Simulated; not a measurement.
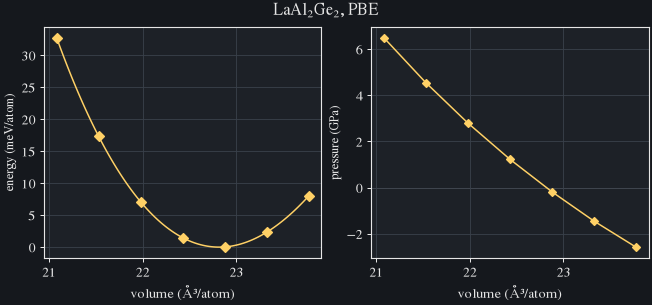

The plot gives the computed energy and pressure against volume for LaAl₂Ge₂, space group P-3m1 (No. 164).

Cell as given: a = 4.297 Å, b = 4.297 Å, c = 7.013 Å, α = 90.00°, β = 90.00°, γ = 120.00°; 5 atoms.

How it was computed, with an electronic-structure code: plane-wave DFT, no spin polarisation; energies at scaled volumes of the given cell, shape and fractions fixed, counted from the fit's minimum, third-order Birch-Murnaghan fit. Level: PBE.

k mesh 7×7×4; occupations Fermi–Dirac; smearing width 0.05 eV; potentials built-in PAW; wave cutoff 420 eV; density cutoff 1680 eV.

Give the values behind the plot as a table.

| volume (Å³/atom) | energy (meV/atom) | pressure (GPa) |
| --- | --- | --- |
| 21.08 | 32.76 | 6.50 |
| 21.53 | 17.33 | 4.55 |
| 21.98 | 7.08 | 2.80 |
| 22.43 | 1.47 | 1.23 |
| 22.88 | 0.03 | −0.18 |
| 23.33 | 2.34 | −1.45 |
| 23.77 | 8.01 | −2.58 |

Limits of the calculation: the atomic fractions, and in a volume scan the shape, are frozen while scaling, which makes layered, chain and framework solids too stiff.

Cost: the PBE equation of state behind this (5 atoms in its input) took 25 s of wall time on 2 threads of Arm Neoverse V1. The host was shared, and the program was a development build.
